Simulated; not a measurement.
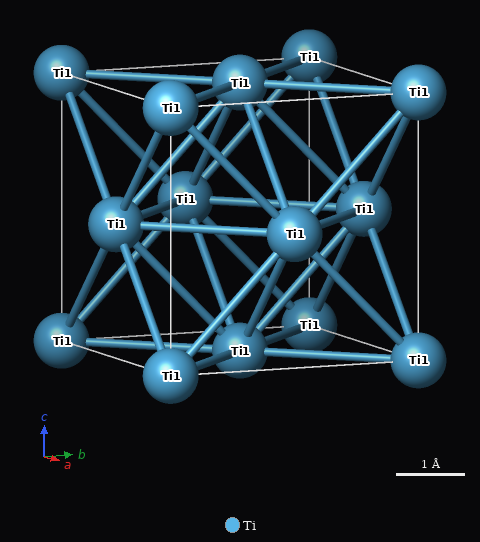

The structure as given in the input (ball-and-stick view of the cell 4 times as large as that of the calculation, set on its symmetry axes, seen slightly off an axis; atoms are numbered from 1 in the order of the input). An atom can appear more than once, as a periodic image.

# Mending a single-point calculation on Ti

System: Ti (Fm-3m, 1 atom in the cell).
Method of the first run: DFT, r2SCAN, plane waves, PAW.

The structure derives from an entry of the Crystallography Open Database. Text and figures count atoms from 1; the logs count them from 0 in places.

The input, the first run:
```yaml
crystal:
  lattice:
    - [0.0, 2.0131979756, 2.0131979756]
    - [2.0131979756, 0.0, 2.0131979756]
    - [2.0131979756, 2.0131979756, 0.0]
  atoms:
    - { symbol: Xx, position: [0.0, 0.0, 0.0] }
basis:
  ecutwfc: 500
kpoints:
  mp_grid: { grid: [18, 18, 18] }
hamiltonian:
  xc: r2scan
scf:
  occupations: { method: gaussian, width: 0.1 }
  max_iter: 50
output:
  forces: true
  eigenvalues: true
  stress: true
```

Command:
```bash
dft run input.yaml --threads 1 --pin off --max-ram 2560MiB --backend cpu --events-out ev --progress --plain --runs-dir out
```

Hardware: 1 thread of Arm Neoverse V2, 24 GiB of memory available, shared host.

Output (the first run):
```
Error: YAML parse error: error: line 7 column 17: `Xx` is not an element symbol (H … Og, case-exact)
 --> <input>:7:17
  |
5 |     - [2.0131979756, 2.0131979756, 0.0]
6 |   atoms:
7 |     - { symbol: Xx, position: [0.0, 0.0, 0.0] }
  |                 ^ `Xx` is not an element symbol (H … Og, case-exact)
8 | basis:
9 |   ecutwfc: 500
  |
```

What should be changed in this input?

Answer. The input was spoiled on purpose: an unknown element (`crystal.atoms[0].symbol`). The program refused the input: “YAML parse error: error: line 7 column 17: `Xx` is not an element symbol (H … Og, case-exact) --> <input>:7:17 | 5 | - [2.0131979756, 2.0131979756, 0.0] 6 | atoms: 7 | - { symbol: Xx, position: [0.0, 0.0, 0.0] } | ^ `Xx` is not an element symbol (H … Og, case-exact) 8 | basis: 9 | ecutwfc: 500 |”

A run of the same system that converges differs from this input as follows (lines with − go, lines with + come):
```diff
-    - { symbol: Xx, position: [0.0, 0.0, 0.0] }
+    - { symbol: Ti, position: [0.0, 0.0, 0.0] }
-  max_iter: 50
```

Output, shortened to warnings, some set-up lines, iterations and results (the second run):
```
Basis set: ecut = 500 eV, 411 PW (Γ), exchange–correlation on 96×96×96 points (64 copies of the dense FFT grid, shifted against one another)
Symmetry: 48 space group operations
k-points: 195 of 5832
Initial density: superposition of atomic densities (neutral atoms: chi_scale 0, normalization atom), corrected by the library's trained network
[...]
SCF iter   1: F=—  HF=-2504.251240 eV  |F-HF|=—  |Δ(HF+E_count)|=         —  Δρ=1.47e-2  dr2=3.12e-2  dr2_τ=9.95e-3  ethr=1.77e-3  ⟨swp⟩=4.4  Hψ=10581  notcnv=0
SCF iter   2: F=—  HF=-2504.278413 eV  |F-HF|=—  |Δ(HF+E_count)|=   2.72e-2  Δρ=4.44e-3  dr2=1.89e-3  dr2_τ=6.82e-4  ethr=2.60e-4  ⟨swp⟩=2.7  Hψ=5257  notcnv=0  defer=12
SCF iter   3: F=—  HF=-2504.278298 eV  |F-HF|=—  |Δ(HF+E_count)|=   1.15e-4  Δρ=1.76e-3  dr2=1.62e-4  dr2_τ=6.65e-5  ethr=1.58e-5  ⟨swp⟩=3.0  Hψ=3670  notcnv=0  defer=12
SCF iter   4: F=—  HF=-2504.278751 eV  |F-HF|=—  |Δ(HF+E_count)|=   4.54e-4  Δρ=1.32e-4  dr2=1.16e-6  dr2_τ=4.00e-7  ethr=1.35e-6  ⟨swp⟩=2.0  Hψ=3103  notcnv=0  defer=12
SCF iter   5: F=—  HF=-2504.278758 eV  |F-HF|=—  |Δ(HF+E_count)|=   6.96e-6  Δρ=3.08e-5  dr2=8.11e-8  dr2_τ=8.55e-9  ethr=9.64e-9  ⟨swp⟩=2.2  Hψ=2947  notcnv=0  defer=12
SCF iter   6: F=-2504.278759 eV  HF=-2504.278759 eV  |F-HF|=1.25e-8  |Δ(HF+E_count)|=   1.21e-7  Δρ=8.72e-6  dr2=7.61e-9  dr2_τ=8.31e-10  ethr=6.76e-10  ⟨swp⟩=2.2  Hψ=7148  …
SCF 1 converged in 6 iterations: F = -2504.278759 eV  dr2 = 7.61e-9
SCF converged after 6 iterations
Free energy (F): -2504.278759 eV
Harris-Foulkes:  -2504.278759 eV  (|F-HF|=1.25e-8)
Internal energy: -2504.271408 eV  (E = F + TS)
E sigma→0 (E₀):  -2504.275083 eV
Entropy (-TS):   -0.007351 eV (-7.351 meV/atom)
Fermi energy:    14.265663 eV
--- Per-component energies (eV) ---
  E_band       = -157.503671
  E_kinetic    = 274.262468
  E_local      = -775.349135  (includes V_loc(G=0)·N_el)
  E_nonlocal   = 7.524929
  E_hartree    = 320.488559
  E_xc         = -93.324942
  E_vxc        = -133.482950  (∫ρ·V_xc dr)
  E_paw        = -1057.043541  (= ΣΔE_a)
  E_vpaw       = -180.638405  (= ΣTr[D̂ρ^β])
  E_aug_tail   = 0.000094  (compensation charges beyond the density's cutoff)
  E_vtau       = 9.204909  (kinetic-family band-sum trace: ∫τ·v_τ [+ j·A + Jᵃ·Aᵃ] dr)
  E_ewald      = -1180.576383
  E_core_change = -0.253457  (= ΣΔE_core)
  E_smearing   = -0.007351  (= −TS)
  E_closure    = -0.000000  (closes the sum)
  Σ components = -2504.278759   (vs F -2504.278759, Δ=0.00e0)
--- Forces (eV/Å), atoms counted from 1 ---
  atom   1  Ti    -0.00000000    -0.00000000    -0.00000000
  max |Σ_I F_I| component: 9.04e-32 eV/Å
--- Stress (GPa, compression-positive) ---
        7.642669      -0.000000       0.000000
        0.000000       7.642669      -0.000000
       -0.000000       0.000000       7.642669
  P = ⅓ Tr σ = 7.6427 GPa (76.427 kbar)
```

The two runs side by side:

```csv
quantity,the first run,the second run
outcome,refused,converged
free energy per atom (eV),–,−2504.2788
gap on the mesh (eV),–,0.00
pressure (GPa),–,7.64
volume per atom (Å³),–,16.32
largest force (eV/Å),–,0.000
SCF iterations,–,6
irreducible k-points,–,195
plane waves at Γ,–,411
```

Notes on the second run: The cell is under a pressure of 7.6 GPa at this level, so it is not at its equilibrium volume.
